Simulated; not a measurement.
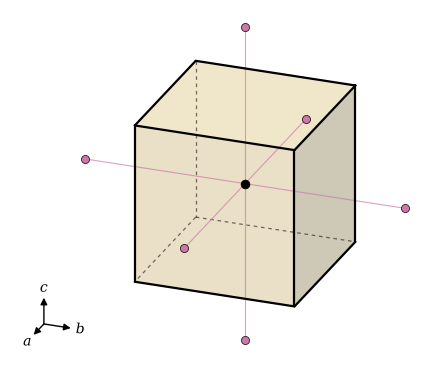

Crystal: BaTiO₃, the end point of a relaxation with the program, DFT, PBEsol, plane waves, PAW. The Wigner–Seitz cell of the crystal's lattice, with lines to the lattice points that define its faces. All values are computed from the atomic coordinates in the standard setting (tolerance 0.002 Å).

a = 3.970 Å, b = 3.970 Å, c = 3.970 Å, α = 90.00°, β = 90.00°, γ = 90.00°; space group Pm-3m (No. 221).

Which of Fedorov's five parallelohedra is it?

A parallelepiped: 6 faces (6 with 4 edges), 12 edges, 8 vertices. Its volume is that of the primitive cell, 62.6 Å³.

Which lattice vectors do the faces bisect?

| example | length (Å) | faces | edges of each | area (Å²) |
| --- | --- | --- | --- | --- |
| a | 3.97 | 6 | 4 | 15.8 |

Time and hardware: the PBEsol relaxation behind this (5 atoms in its input) took 4.9 s (wall time) on 2 threads of AMD EPYC 7R13 (Zen 3), with a peak memory of 0.53 GiB. The host was shared with other jobs. The program was a development build.
